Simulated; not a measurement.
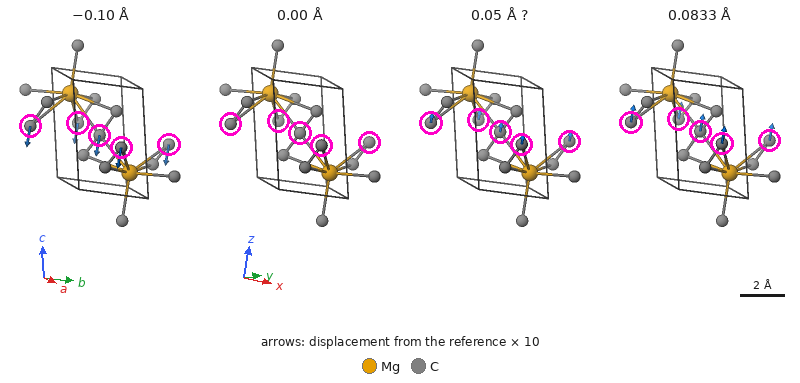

A crystal of Mg$_{2}$C$_{3}$ (C2/m): a C atom (one in each cell of 5 atoms) is moved along Cartesian [0 0 1], all else fixed. The picture is a ball-and-stick view of the cell of the calculation, seen slightly off an axis. The ringed atoms are those of the scanned coordinate. Blue arrows: displacements from the reference.

These are results of DFT r2SCAN, scalar-relativistic, plane waves, PAW, not measurements. Settings: plane-wave cutoff 500 eV; k-point mesh 8 × 8 × 6; occupations gaussian; smearing width 0.05 eV; no spin polarisation. Energies (free energies at the smearing named) are counted from the relaxed crystal.

```
displacement (Å)  ΔE (meV/cell)
         −0.1000            370
         −0.0333             40
          0.0000              0
          0.0167             10
          0.0500              ?
          0.0667            163
          0.0833            255
```

One row is withheld. What is its energy?

Answer. A straight line between the two neighbours gives 112 meV/cell. A cubic through the four nearest rows (0.0000, 0.0167, 0.0667, 0.0833) gives, with Lagrange weights, (−0.1996)(0) + (0.5000)(10) + (1.0015)(163) + (−0.3019)(255) = 91 meV/cell. The calculation gives 91 meV/cell, so the cubic is right to the digits shown and the straight line 21 meV/cell too high, as the curve bends upwards here.

The whole profile:

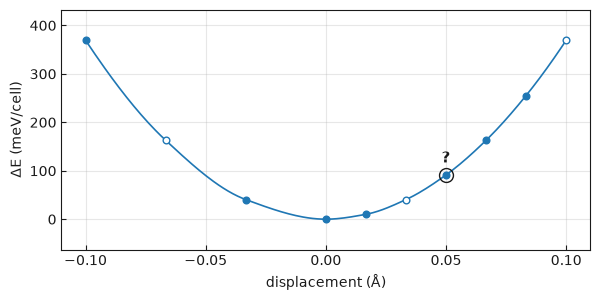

Cost: 6 of the runs behind this (r2SCAN single point; inputs of 5 atoms) needed 16 to 21 s of wall time each (median 21 s), on one thread of Arm Neoverse V2. Launch command: `dft run input.yaml --threads 1 --pin off --max-ram 2560MiB --backend cpu --events-out ev --progress --plain --runs-dir out`. The hosts were shared with other jobs. The program was a development build.
